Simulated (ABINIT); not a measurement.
**Phonons q calculation, with input and output: CdO (part 3 of 3)**

Continued. System: CdO (2 atoms in the cell). Method: Kohn-Sham DFT of a periodic cell, PBE, PseudoDojo NC SR PBE v0.4.1 standard, no spin polarisation (ABINIT 10.8.3); cutoff 1278.94 eV, 6×6×6 k-mesh, fermi-dirac of 0.05 eV. The structure derives from an entry of the Crystallography Open Database.

Geometry of the input (Å; fractional positions):
```
0.0000  2.3495  2.3495
2.3495  0.0000  2.3495
2.3495  2.3495  0.0000
Cd 0.0000  0.0000  0.0000
O  0.5000  0.5000  0.5000
```

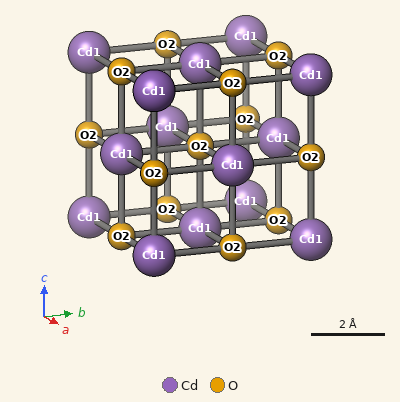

Fig. 1: The structure (ball-and-stick view of the cell 4 times as large as that of the calculation, set on its symmetry axes, seen slightly off an axis; atoms are numbered from 1 in the order of the input).

Results in brief:

```json
{"quantity": "outcome", "value": "converged"}
{"quantity": "space group (tolerance 0.01 Å)", "value": "Fm-3m (225)"}
{"quantity": "electrons treated", "value": "26"}
{"quantity": "free energy", "value": "−5220.9096 eV"}
{"quantity": "Fermi energy of the self-consistent step", "value": "8.457 eV"}
{"quantity": "gap on the k-point mesh", "value": "0.48 eV"}
{"quantity": "pressure", "value": "5.39 GPa"}
{"quantity": "largest force (length of the vector)", "value": "under 0.001 eV/Å"}
{"quantity": "hardware", "value": "4 threads of Arm Neoverse V2, 24 GiB of memory available, shared host"}
{"quantity": "wall time", "value": "20 min (CPU time 78 min)"}
{"quantity": "peak memory", "value": "1.6 GiB"}
```

Further notes kept with the run: chneut/=0 not allowed with q/=0 => chneut reset to 0 locally; asr/=0 not allowed with q/=0 => asr reset to 0 locally. The cell is under a pressure of 5.4 GPa at this level, so it is not at its volume of zero pressure.
